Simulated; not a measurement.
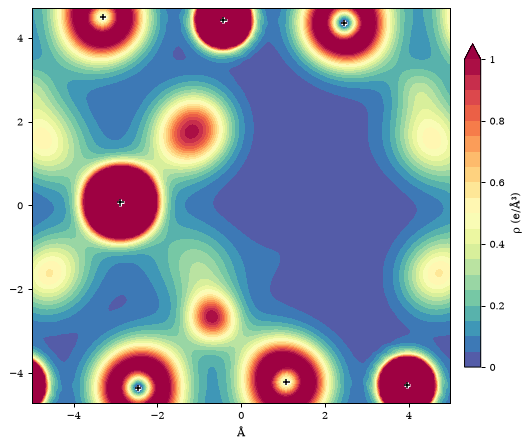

The valence pseudo-density on a plane through atoms (crosses mark nuclei in the plane).

Theory: DFT PBE, scalar-relativistic, plane waves, PAW.

Candidates:
A. Cu, a = 3.63 Å, b = 3.63 Å, c = 3.63 Å, α = 90.00°, β = 90.00°, γ = 90.00°. Space group Fm-3m; computed without spin polarisation.
B. In19P18 (cell charge +3, with a compensating background) (cell with a defect), a = 10.04 Å, b = 10.04 Å, c = 10.04 Å, α = 77.89°, β = 77.89°, γ = 77.89°. 
C. NaZr8S16 (cell charge +1, with a compensating background) (cell with a defect), a = 9.30 Å, b = 9.30 Å, c = 9.75 Å, α = 116.71°, β = 116.71°, γ = 93.27°. 

Q: Which candidate gave the map?

A: Candidate C: NaZr8S16 on the (100) plane of the calculation cell, which holds Zr, S and Na. Na–S (2.88 Å): the density is about 0.12 e/Å³ at the midpoint.

Cost: 3 timed runs behind this took 4.4 s to 6.9 min of wall time each, on 1 to 4 threads of various AMD EPYC, Arm Neoverse and Intel Xeon processors. The hosts were shared, and the program was a development build.
